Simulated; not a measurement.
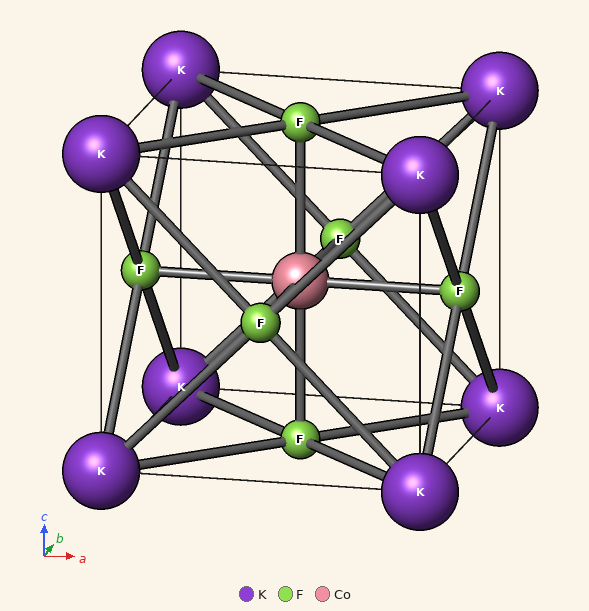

Drawn in the ball-and-stick manner and seen slightly off an axis. Atoms at the boundary of the conventional unit cell (the box) are drawn once for each face, edge or corner they touch. Cell: a = 4.071 Å, b = 4.071 Å, c = 4.071 Å, α = 90.00°, β = 90.00°, γ = 90.00°.

What is this?

Chemical formula KCoF3. The space group is Pm-3m (No. 221); the lattice is primitive cubic. Among the common structure types it is cubic perovskite. In the cell are 1 K, 1 Co, 3 F, which makes 1 formula unit. K is coordinated by twelve F in a cuboctahedral arrangement at about 2.9 Å. F is coordinated by four K and two Co in a distorted octahedral arrangement (about 2.9 Å to K, 2.0 Å to Co). About every Co there are six F in an octahedral arrangement at about 2.0 Å. The bonds build a three-dimensional framework.

Provenance: a structure as deposited in the Crystallography Open Database. Earlier steps of the study may have refined or changed the cell and positions. It was run through an electronic-structure code as a DFT input.

At this level of theory the cell isn't at rest (stretched, at -7 GPa), so its distances can differ from those at equilibrium, the more so the softer the solid.

Cost: the run behind this (5 atoms in its input) took 2.6 s of wall time on 2 threads of Arm Neoverse V2, with a peak memory of 0.34 GiB. Launch command: `dft run input.yaml --threads 2 --pin off --max-ram 5120MiB --backend cpu --events-out ev --progress --plain --runs-dir out`. The host was shared, so the time is rough. The program was a development build.
